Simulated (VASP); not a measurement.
System: CdMoO₄, space group I4_1/a (No. 88), 12 atoms in the primitive cell.

```xyz
12
Lattice="-2.5780 2.5780 5.5980 2.5780 -2.5780 5.5980 2.5780 2.5780 -5.5980" Properties=species:S:1:pos:R:3 pbc="T T T"
Cd    0.0000    2.5780    2.7990
Cd    0.0000    0.0000    0.0000
Mo    2.5780    0.0000    2.7990
Mo    0.0000    0.0000    5.5980
O     3.8154   -0.8198    1.8709
O     0.8198    1.2374    4.6699
O     1.3406    0.8198    1.8709
O     1.7582    1.3406   -0.9281
O     1.3406    3.3978    0.9281
O     1.7582   -1.2374    3.7271
O     1.2374   -0.8198    6.5261
O     3.3978    1.2374    3.7271
```

VASP 6.6.1; PBEsol, VASP PAW PBE potentials, release 64 (Cd, Mo_sv, O), no spin polarisation, no spin-orbit coupling, 8×8×8 k mesh, 520 eV cutoff, Gaussian smearing of 0.02 eV.

What does the calculation give for the electronic structure? The path is Γ–X–Y–Σ–Γ–Z–Σ1–N–P–Y1–Z|X–P.

The material is gapped. The gap along this path is 2.43 eV, from the valence-band top between Z and Σ1 to the conduction-band bottom between Γ and Z; the smallest direct gap, at Γ, is only slightly larger at 2.49 eV. At Γ the lowest conduction band lies only 0.01 eV higher. At Γ the top valence band lies only 0.05 eV lower. The top valence band spans 0.5 eV and the lowest conduction band 1.7 eV. The direct gaps are 3.57 eV at Σ, 4.63 eV at X and 2.92 eV at Z.

The PAW data sets were made with another functional. LDA, GGA and most meta-GGA functionals understate gaps. The cell was derived from a database entry in an earlier step, so it needn't be the measured one. In reduced coordinates of the cell that was run, X is (0, 0, 0.5), Y is (−0.106, 0.106, 0.5), Σ is (−0.303, 0.303, 0.303), Z is (0.5, 0.5, −0.5), Σ1 is (0.303, 0.697, −0.303), N is (0, 0.5, 0), P is (0.25, 0.25, 0.25) and Y1 is (0.5, 0.5, −0.106).

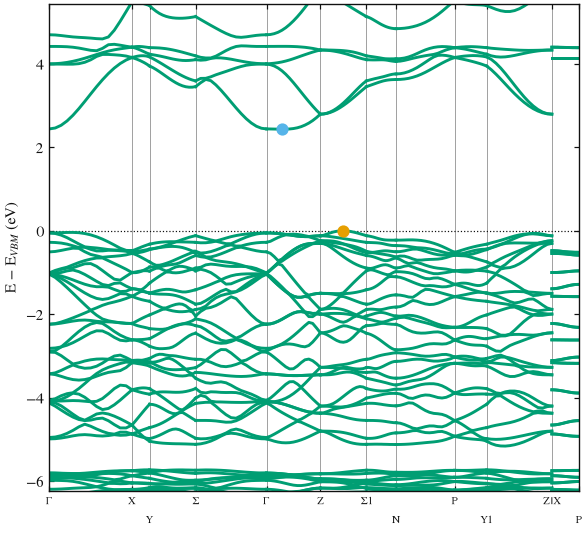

Band structure. Energies are counted from the top of the valence band.

Cost: the PBEsol band structure behind this (12 atoms in its input) took 34 min of wall time on one MPI rank of Intel Xeon Platinum 8488C (Sapphire Rapids). Launch command: `mpirun -np 1 vasp_std > vasp.out`. The host was shared, so the time is rough.
